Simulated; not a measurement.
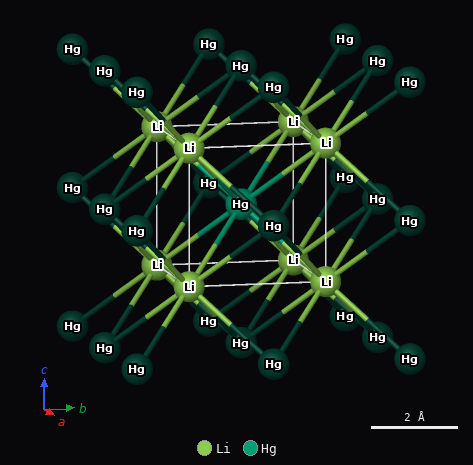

The structure above is drawn in ball-and-stick style and viewed slightly off an axis. The box is the conventional unit cell; atoms on or close to its faces, edges and corners are drawn wherever they repeat. Neighbours across the faces are drawn wherever a bond reaches them, in fainter colours. Cell: a = 3.29 Å, b = 3.29 Å, c = 3.29 Å, α = 90.00°, β = 90.00°, γ = 90.00°.

Source of the structure: a structure as deposited in the Crystallography Open Database. Earlier steps of the study may have refined or changed the cell and positions. A calculation with the program used it as input.

Question: Explain the picture.

Answer: The formula is LiHg. Its lattice is primitive cubic, its space group Pm-3m (No. 221). Among the common structure types it is caesium chloride (CsCl, B2) type. In the cell are 1 Li, 1 Hg, which makes 1 formula unit. About every Li there are eight Hg in a cubic arrangement at about 2.9 Å. The coordination shell of Hg holds eight Li in a cubic arrangement at about 2.9 Å. The bonds build a three-dimensional framework.

The numbers come from DFT r2SCAN, scalar-relativistic, plane waves, PAW, using plane waves up to 500 eV, k-point mesh 12×12×12, Gaussian smearing of 0.1 eV, no spin polarisation.

Question: Classify it as metallic or gapped, with the value.

Answer: A metal: bands cross the Fermi level.

Question: State the Bader charges by element.

Answer: Li +0.87 e; Hg -0.87 e.

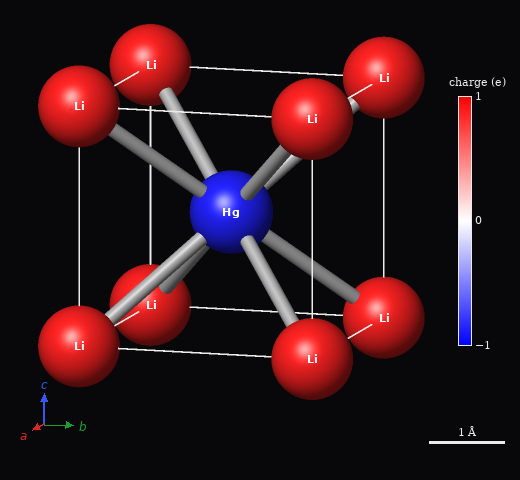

The atoms coloured by those charges. The run's cell of 2 atoms is drawn.

Question: Has the structure come to rest?

Answer: Yes. All forces vanish to within 0.01 eV/Å. The pressure is 0.0 GPa, close to zero.

Time and hardware: the r2SCAN single point behind this (2 atoms in its input) took 29 s of wall time on one thread (processor not recorded). The program was a development build.
